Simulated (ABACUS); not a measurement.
# Na2S (Fm-3m) in ABACUS: equation of state

Aim: energy against volume of Na2S in PBE, for its equilibrium volume and stiffness.

Everything below comes from runs of ABACUS 3.10.1. Logs are shortened: lines on timing, memory, paths and dates and some standing lists are left out, and cuts for length are marked.

### 1 The crystal as given

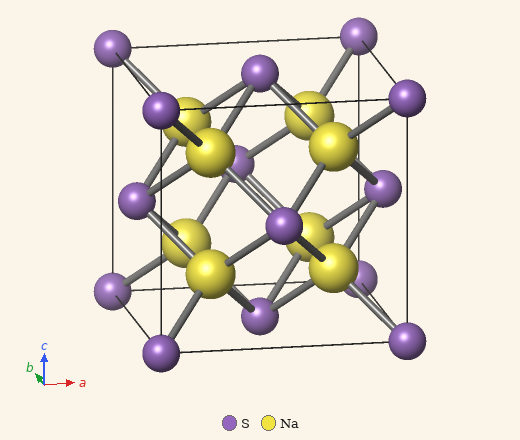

The structure, seen slightly off an axis (sulfur purple, sodium yellow).

### 2 Equation of state, PBE, 21.98 Å³/atom (volume scaled by 0.94)

INPUT

```
INPUT_PARAMETERS
suffix              Na2S
calculation         scf
basis_type          pw
pseudo_dir          ./
symmetry            1
dft_functional      pbe
ecutwfc             89
pseudo_rcut         10
nspin               1
nbands              16
ks_solver           dav
smearing_method     fd
smearing_sigma      0.00367493
scf_thr             1e-08
scf_nmax            100
mixing_type         broyden
mixing_beta         0.7
cal_force           1
cal_stress          1
kpar                4
```

STRU

```
ATOMIC_SPECIES
S 32.0600 S.upf
Na 22.9898 Na.upf

LATTICE_CONSTANT
1.8897261246

LATTICE_VECTORS
0.0000000000 3.2066751269 3.2066751269
3.2066751269 0.0000000000 3.2066751269
3.2066751269 3.2066751269 0.0000000000

ATOMIC_POSITIONS
Direct

S
0.0
1
0.0000000000 0.0000000000 0.0000000000 1 1 1

Na
0.0
2
0.7500000000 0.7500000000 0.7500000000 1 1 1
0.2500000000 0.2500000000 0.2500000000 1 1 1
```

KPT

```
K_POINTS
0
Gamma
7 7 7 0 0 0
```

Potentials or basis: PseudoDojo NC SR 0.4.1 PBE standard, plane waves.

Started as:

```bash
$ OMP_NUM_THREADS=1 mpirun -np 4 abacus > log
```

running log:

```text
ABACUS v3.10.1

               Atomic-orbital Based Ab-initio Computation at UStc

 ------------------------------------------------------------------------------------

 READING GENERAL INFORMATION
                           global_out_dir = OUT.Na2S/
                           global_in_card = INPUT
                               pseudo_dir = ./
                              orbital_dir =
                                    DSIZE = 4
                                    GSIZE = 1

 READING UNITCELL INFORMATION
                                    ntype = 2
                  lattice constant (Bohr) = 1.88973
              lattice constant (Angstrom) = 1

 READING ATOM TYPE 1
                               atom label = S
                      L=0, number of zeta = 1
                      L=1, number of zeta = 1
                      L=2, number of zeta = 1
             number of atom for this type = 1

 READING ATOM TYPE 2
                               atom label = Na
                      L=0, number of zeta = 1
                      L=1, number of zeta = 1
                      L=2, number of zeta = 1
             number of atom for this type = 2

                        TOTAL ATOM NUMBER = 3
DIRECT COORDINATES
    atom                   x                   y                   z     mag                  vx                  vy                  vz
taud_S1            0.0000000000        0.0000000000        0.0000000000  0.0000        0.0000000000        0.0000000000        0.0000000000
taud_Na1            0.7500000000        0.7500000000        0.7500000000  0.0000        0.0000000000        0.0000000000        0.0000000000
taud_Na2            0.2500000000        0.2500000000        0.2500000000  0.0000        0.0000000000        0.0000000000        0.0000000000

                          Volume (Bohr^3) = 445.032
                             Volume (A^3) = 65.9469

 Lattice vectors: (Cartesian coordinate: in unit of a_0)
                   +0            +3.20668            +3.20668
             +3.20668                  +0            +3.20668
             +3.20668            +3.20668                  +0
 Reciprocal vectors: (Cartesian coordinate: in unit of 2 pi/a_0)
            -0.155925           +0.155925           +0.155925
            +0.155925           -0.155925           +0.155925
            +0.155925           +0.155925           -0.155925
 The esolver type has been set to : ksdft_pw

                PAO radial cut off (Bohr) = 10

 Read in pseudopotential file is S.upf
                     pseudopotential type = NC
          exchange-correlation functional = PBE
                 nonlocal core correction = 1
                        valence electrons = 6
                                     lmax = 2
                           number of zeta = 2
                     number of projectors = 6
                           L of projector = 0
[... 5 lines left out ...]
                PAO radial cut off (Bohr) = 10

 Read in pseudopotential file is Na.upf
                     pseudopotential type = NC
          exchange-correlation functional = PBE
                 nonlocal core correction = 0
                        valence electrons = 9
                                     lmax = 1
                           number of zeta = 3
                     number of projectors = 4
                           L of projector = 0
                           L of projector = 0
                           L of projector = 1
                           L of projector = 1
     initial pseudo atomic orbital number = 14

 SETUP THE ELECTRONS NUMBER
             electron number of element S = 6
       total electron number of element S = 6
            electron number of element Na = 9
      total electron number of element Na = 18
            AUTOSET number of electrons:  = 24
                           occupied bands = 12
                                   NBANDS = 16
                                   NLOCAL = 27

%%%%%%%%%%%%%%%%%%%%%%%%%%%%%%%%%%%%%%%%%%%%%%%%%%%%%%%%%%%%%%%%%%%%%%%%%%%%%%%%%%%%%%%%%%%%%%%%%%%%%%%%%%
 Warning: the number of valence electrons in pseudopotential > 1 for Na: [Ne] 3s1
 Pseudopotentials with additional electrons can yield (more) accurate outcomes, but may be less efficient.
 If you're confident that your chosen pseudopotential is appropriate, you can safely ignore this warning.
%%%%%%%%%%%%%%%%%%%%%%%%%%%%%%%%%%%%%%%%%%%%%%%%%%%%%%%%%%%%%%%%%%%%%%%%%%%%%%%%%%%%%%%%%%%%%%%%%%%%%%%%%%

 SETUP THE PLANE WAVE BASIS
 energy cutoff for charge/potential (unit:Ry) = 356
            fft grid for charge/potential = [ 54, 54, 54 ]
                        fft grid division = [ 1, 1, 1 ]
        big fft grid for charge/potential = [ 54, 54, 54 ]
                                     nbxx = 157464
                                     nrxx = 157464

 SETUP PLANE WAVES FOR CHARGE/POTENTIAL
                    number of plane waves = 50629
                         number of sticks = 1801

 PARALLEL PW FOR CHARGE/POTENTIAL
     PROC   COLUMNS(POT)             PW
        1           1801          50629
 --------------- sum -------------------
        1           1801          50629
                            number of |g| = 445
                                  max |g| = 32.1898
                                  min |g| = 0

----------- Double Check Mixing Parameters Begin ------------
mixing_type: broyden
mixing_beta: 0.7
mixing_gg0: 1
mixing_gg0_min: 0.1
mixing_ndim: 8
----------- Double Check Mixing Parameters End ------------

 LATTICE VECTORS: (CARTESIAN COORDINATE: IN UNIT OF A0)
                   +0            +3.20668            +3.20668
             +3.20668                  +0            +3.20668
             +3.20668            +3.20668                  +0
                       right hand lattice = 1
                                   NORM_A = 4.53492
                                   NORM_B = 4.53492
                                   NORM_C = 4.53492
                           ALPHA (DEGREE) = 60
                           BETA  (DEGREE) = 60
                           GAMMA (DEGREE) = 60

 The lattice vectors have been changed (STRU_SIMPLE.cif)

(for optimal symmetric configuration:)
                             BRAVAIS TYPE = 3
[... 20 lines left out ...]
                                    ibrav = 2
                       right hand lattice = 1
(for k-lattice: )
                             BRAVAIS TYPE = 2
                     BRAVAIS LATTICE NAME = 02. Cubic I (body-centered)
                                    ibrav = 2
                       right hand lattice = 1
                        ROTATION MATRICES = 48
                               nkstot_ibz = 20
K-POINTS REDUCTION ACCORDING TO SYMMETRY
     IBZ    DIRECT_X    DIRECT_Y    DIRECT_Z  WEIGHT  ibz2bz
       1  0.00000000  0.00000000  0.00000000  0.0029       0
       2  0.14285714  0.14285714  0.14285714  0.0233       1
       3  0.28571429  0.28571429  0.28571429  0.0233       2
       4  0.42857143  0.42857143  0.42857143  0.0233       3
       5  0.14285714  0.14285714  0.00000000  0.0175       8
       6  0.28571429  0.14285714  0.28571429  0.0700       9
[... 12 lines left out ...]
      19 -0.42857143  0.42857143  0.14285714  0.0700      74
      20 -0.28571429  0.42857143  0.28571429  0.0700      75

                               nkstot now = 20
[... K-POINTS DIRECT COORDINATES: 20 rows ...]

           k-point number in this process = 5
       minimum distributed K point number = 5
[... stars of the k points ...]

[... K-POINTS CARTESIAN COORDINATES: 5 rows ...]

[... K-POINTS DIRECT COORDINATES: 5 rows ...]

 SETUP PLANE WAVES FOR WAVE FUNCTIONS
     energy cutoff for wavefunc (unit:Ry) = 89
              fft grid for wave functions = [ 54, 54, 54 ]
                    number of plane waves = 7119
                         number of sticks = 499

 PARALLEL PW FOR WAVE FUNCTIONS
     PROC   COLUMNS(POT)             PW
        1            499           7119
 --------------- sum -------------------
        1            499           7119

 SETUP NONLOCAL PSEUDOPOTENTIALS IN PLANE WAVE BASIS
 S non-local projectors:
 projector 1 L=0
 projector 2 L=0
 projector 3 L=1
 projector 4 L=1
 projector 5 L=2
 projector 6 L=2
 Na non-local projectors:
 projector 1 L=0
 projector 2 L=0
 projector 3 L=1
 projector 4 L=1
      TOTAL NUMBER OF NONLOCAL PROJECTORS = 34

 Init Non-Local PseudoPotential table :
 Init Non-Local-Pseudopotential done.

                                     npwx = 6315

 Make real space PAO into reciprocal space.
       max mesh points in Pseudopotential = 1001
     dq(describe PAO in reciprocal space) = 0.01
                                    max q = 1136

 number of pseudo atomic orbitals for S is 2
WARNING: norm of atomic wavefunction # 2 of atomic type S is 0.999996, renormalized

 number of pseudo atomic orbitals for Na is 3
WARNING: norm of atomic wavefunction # 3 of atomic type Na is 0.996862, renormalized

 -------------------------------------------
[... 5 lines left out ...]

 Notice: Threshold on eigenvalues was too large.
 hsover_error=0.24 > DRHO=0.205687
 Origin diag ethr = 0.01
 New diag ethr = 0.000857029

 Density error is 0.203372272521
                          Error Threshold = 0.000857029221955
----------------------------------------------------------
     Energy           Rydberg                 eV
----------------------------------------------------------
 E_KohnSham     -205.1104996246      -2790.6715145211
 E_Harris       -205.5871778978      -2797.1570551503
 E_Fermi        0.1922458125         2.6156384672
----------------------------------------------------------
[... 75 lines left out ...]
 Density error is 9.77059238724e-10
                          Error Threshold = 1.15439985052e-10
----------------------------------------------------------
     Energy           Rydberg                 eV
----------------------------------------------------------
 E_KohnSham     -205.1652302645      -2791.4161630787
 E_KS(sigma->0) -205.1652302645      -2791.4161630787
 E_Harris       -205.1652792776      -2791.4168299366
 E_band         -31.9024218123       -434.0547166474
 E_one_elec     -144.8217590704      -1970.4011177412
 E_Hartree      77.4654829626        1053.9719666130
 E_xc           -34.0455870550       -463.2139757025
 E_Ewald        -103.7633671016      -1411.7730362480
 E_entropy(-TS) -0.0000000000        -0.0000000000
 E_descf        0.0000000000         0.0000000000
 E_exx          0.0000000000         0.0000000000
 E_Fermi        0.2874330117         3.9107267521
----------------------------------------------------------

 charge density convergence is achieved
 final etot is -2791.4161631 eV
 EFERMI = 3.9107267521 eV

 STATE ENERGY(eV) AND OCCUPATIONS    NSPIN == 1
 1/5 kpoint (Cartesian) = 0.0000 0.0000 0.0000 (6303 pws)
       1       -47.8409     0.00583090
       2       -47.8256     0.00583090
       3       -19.8117     0.00583090
       4       -19.8117     0.00583090
       5       -19.8117     0.00583090
       6       -19.7474     0.00583090
[... 8 lines left out ...]
      15        10.2777    2.90351e-58
      16        10.2777    2.90351e-58

 2/5 kpoint (Cartesian) = 0.022275 0.022275 0.022275 (6276 pws)
       1       -47.8401      0.0466472
       2       -47.8264      0.0466472
       3       -19.8098      0.0466472
       4       -19.8087      0.0466472
       5       -19.8087      0.0466472
       6       -19.7524      0.0466472
[... 8 lines left out ...]
      15        10.3808    2.95492e-58
      16        10.3808    2.95492e-58

 3/5 kpoint (Cartesian) = 0.044550 0.044550 0.044550 (6303 pws)
       1       -47.8379      0.0466472
       2       -47.8284      0.0466472
       3       -19.8040      0.0466472
       4       -19.8003      0.0466472
       5       -19.8003      0.0466472
       6       -19.7651      0.0466472
[... 8 lines left out ...]
      15        10.0404    2.67362e-55
      16        10.0404    2.67362e-55

 4/5 kpoint (Cartesian) = 0.066825 0.066825 0.066825 (6315 pws)
       1       -47.8348      0.0466472
       2       -47.8315      0.0466472
       3       -19.7949      0.0466472
       4       -19.7879      0.0466472
       5       -19.7879      0.0466472
       6       -19.7798      0.0466472
[... 8 lines left out ...]
      15        9.67586    3.92218e-52
      16        9.67586    3.92218e-52

 5/5 kpoint (Cartesian) = 0.0000 0.0000 0.044550 (6286 pws)
       1       -47.8399      0.0349854
       2       -47.8266      0.0349854
       3       -19.8143      0.0349854
       4       -19.8143      0.0349854
       5       -19.7965      0.0349854
       6       -19.7659      0.0349854
[... 8 lines left out ...]
      15        10.4556    4.96790e-59
      16        10.5691    5.12413e-60

------------------------------------------------------------------------------------------
 TOTAL-FORCE (eV/Angstrom)
------------------------------------------------------------------------------------------
                        S1         0.0000000000         0.0000000000         0.0000000000
                       Na1         0.0000000000         0.0000000000         0.0000000000
                       Na2         0.0000000000         0.0000000000         0.0000000000
------------------------------------------------------------------------------------------

----------------------------------------------------------------
 TOTAL-STRESS (KBAR)
----------------------------------------------------------------
        23.8178254497         0.0000000000        -0.0000000000
         0.0000000000        23.8178254497        -0.0000000000
         0.0000000000        -0.0000000000        23.8178254497
----------------------------------------------------------------
 TOTAL-PRESSURE: 23.817825 KBAR

 --------------------------------------------
 !FINAL_ETOT_IS -2791.4161630787193644 eV
 --------------------------------------------
```

Run time: 38 s. Hardware: 4 MPI ranks of Intel Xeon Platinum 8175M at 2.50GHz (Skylake/Cascade Lake), shared host; peak memory 0.48 GiB.

What came out:

| Item | Value |
| --- | --- |
| Free energy | -2791.4162 eV |
| Pressure | 2.4 GPa |
| Band gap on the k mesh | 2.68 eV, direct |

### 3 Equation of state, PBE, 22.45 Å³/atom (volume scaled by 0.96)

INPUT is that of step 2.

Edit STRU of step 2 so:

```diff
@@ -8,5 +8,5 @@
 LATTICE_VECTORS
-0.0000000000 3.2066751269 3.2066751269
-3.2066751269 0.0000000000 3.2066751269
-3.2066751269 3.2066751269 0.0000000000
+0.0000000000 3.2292580901 3.2292580901
+3.2292580901 0.0000000000 3.2292580901
+3.2292580901 3.2292580901 0.0000000000
```

KPT is that of step 2.

Potentials or basis: PseudoDojo NC SR 0.4.1 PBE standard, plane waves.

Started as:

```bash
$ OMP_NUM_THREADS=1 mpirun -np 4 abacus > log
```

Wall time 35 s (4 MPI ranks of Intel Xeon Platinum 8175M at 2.50GHz (Skylake/Cascade Lake), shared host); peak memory 0.52 GiB.

The run converged. Its results:

```yaml
Free_energy: -2791.4337 eV
Pressure: 1.6 GPa
Band_gap_on_the_k_mesh: 2.61 eV, direct
```

### 4 Equation of state, PBE, 22.92 Å³/atom (volume scaled by 0.98)

INPUT is that of step 3.

Edit STRU of step 3 so:

```diff
@@ -8,5 +8,5 @@
 LATTICE_VECTORS
-0.0000000000 3.2292580901 3.2292580901
-3.2292580901 0.0000000000 3.2292580901
-3.2292580901 3.2292580901 0.0000000000
+0.0000000000 3.2515295394 3.2515295394
+3.2515295394 0.0000000000 3.2515295394
+3.2515295394 3.2515295394 0.0000000000
```

KPT is that of step 3.

Started as:

```bash
$ OMP_NUM_THREADS=1 mpirun -np 4 abacus > log
```

Run time: 35 s. Hardware: 4 MPI ranks of Intel Xeon Platinum 8175M at 2.50GHz (Skylake/Cascade Lake), shared host; peak memory 0.52 GiB.

The run converged. Its results:

| Property | Result |
| --- | --- |
| Free energy | -2791.4448 eV |
| Pressure | 0.9 GPa |
| Band gap on the k mesh | 2.54 eV, direct |

### 5 Equation of state, PBE, 23.39 Å³/atom

INPUT is that of step 4.

Edit STRU of step 4 so:

```diff
@@ -8,5 +8,5 @@
 LATTICE_VECTORS
-0.0000000000 3.2515295394 3.2515295394
-3.2515295394 0.0000000000 3.2515295394
-3.2515295394 3.2515295394 0.0000000000
+0.0000000000 3.2735000000 3.2735000000
+3.2735000000 0.0000000000 3.2735000000
+3.2735000000 3.2735000000 0.0000000000
```

KPT is that of step 4.

Started as:

```bash
$ OMP_NUM_THREADS=1 mpirun -np 4 abacus > log
```

Run time: 35 s. Hardware: 4 MPI ranks of Intel Xeon Platinum 8175M at 2.50GHz (Skylake/Cascade Lake), shared host; peak memory 0.52 GiB.

It converged, with:

* Free energy: -2791.4502 eV
* Pressure: 0.3 GPa
* Band gap on the k mesh: 2.48 eV, direct

### 6 Equation of state, PBE, 23.85 Å³/atom (volume scaled by 1.02)

INPUT is that of step 5.

Edit STRU of step 5 so:

```diff
@@ -8,5 +8,5 @@
 LATTICE_VECTORS
-0.0000000000 3.2735000000 3.2735000000
-3.2735000000 0.0000000000 3.2735000000
-3.2735000000 3.2735000000 0.0000000000
+0.0000000000 3.2951794397 3.2951794397
+3.2951794397 0.0000000000 3.2951794397
+3.2951794397 3.2951794397 0.0000000000
```

KPT is that of step 5.

Potentials or basis: PseudoDojo NC SR 0.4.1 PBE standard, plane waves.

Started as:

```bash
$ OMP_NUM_THREADS=1 mpirun -np 4 abacus > log
```

Wall time 36 s (4 MPI ranks of Intel Xeon Platinum 8175M at 2.50GHz (Skylake/Cascade Lake), shared host); peak memory 0.52 GiB.

Results (log left out):

* Free energy: -2791.4505 eV
* Pressure: -0.3 GPa
* Band gap on the k mesh: 2.41 eV, direct

### 7 Equation of state, PBE, 24.32 Å³/atom (volume scaled by 1.04)

INPUT is that of step 6.

Edit STRU of step 6 so:

```diff
@@ -8,5 +8,5 @@
 LATTICE_VECTORS
-0.0000000000 3.2951794397 3.2951794397
-3.2951794397 0.0000000000 3.2951794397
-3.2951794397 3.2951794397 0.0000000000
+0.0000000000 3.3165773084 3.3165773084
+3.3165773084 0.0000000000 3.3165773084
+3.3165773084 3.3165773084 0.0000000000
```

KPT is that of step 6.

Started as:

```bash
$ OMP_NUM_THREADS=1 mpirun -np 4 abacus > log
```

It took 36 s on 4 MPI ranks of Intel Xeon Platinum 8175M at 2.50GHz (Skylake/Cascade Lake), shared host; peak memory 0.52 GiB.

It converged, with:

- Free energy: -2791.4461 eV
- Pressure: -0.8 GPa
- Band gap on the k mesh: 2.35 eV, direct

### 8 Equation of state, PBE, 24.79 Å³/atom (volume scaled by 1.06)

INPUT is that of step 7.

Edit STRU of step 7 so:

```diff
@@ -8,5 +8,5 @@
 LATTICE_VECTORS
-0.0000000000 3.3165773084 3.3165773084
-3.3165773084 0.0000000000 3.3165773084
-3.3165773084 3.3165773084 0.0000000000
+0.0000000000 3.3377025742 3.3377025742
+3.3377025742 0.0000000000 3.3377025742
+3.3377025742 3.3377025742 0.0000000000
```

KPT is that of step 7.

Started as:

```bash
$ OMP_NUM_THREADS=1 mpirun -np 4 abacus > log
```

Wall time 36 s (4 MPI ranks of Intel Xeon Platinum 8175M at 2.50GHz (Skylake/Cascade Lake), shared host); peak memory 0.52 GiB.

Results (log left out):

```
Free energy            : -2791.4375 eV
Pressure               : -1.2 GPa
Band gap on the k mesh : 2.29 eV, direct
```

### 9 Equation of state, PBE

Potentials or basis: PseudoDojo NC SR 0.4.1 PBE standard, plane waves.

This step only gathers the single runs of the series.

Results:

| Item | Value |
| --- | --- |
| Equilibrium volume | 23.64 Å³/atom |
| Bulk modulus | 28 GPa |
| Pressure derivative of the bulk modulus | 4.3 |

Energy against volume, from the lowest point:
| volume (Å³/atom) | energy (meV/atom) |
| --- | --- |
| 21.982 | 11.44 |
| 22.450 | 5.60 |
| 22.918 | 1.89 |
| 23.385 | 0.09 |
| 23.853 | 0.00 |
| 24.321 | 1.46 |
| 24.789 | 4.31 |

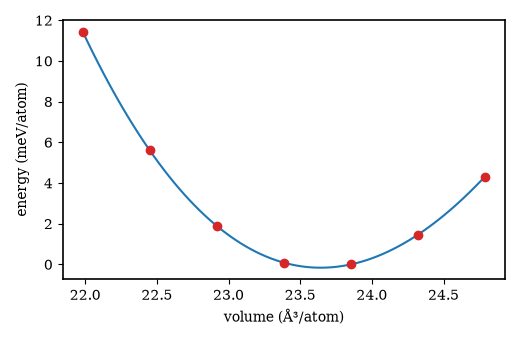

E(V) and its fit.

PBE usually gives volumes a little too large and moduli too small. Zero-point motion and thermal expansion aren't in these numbers.
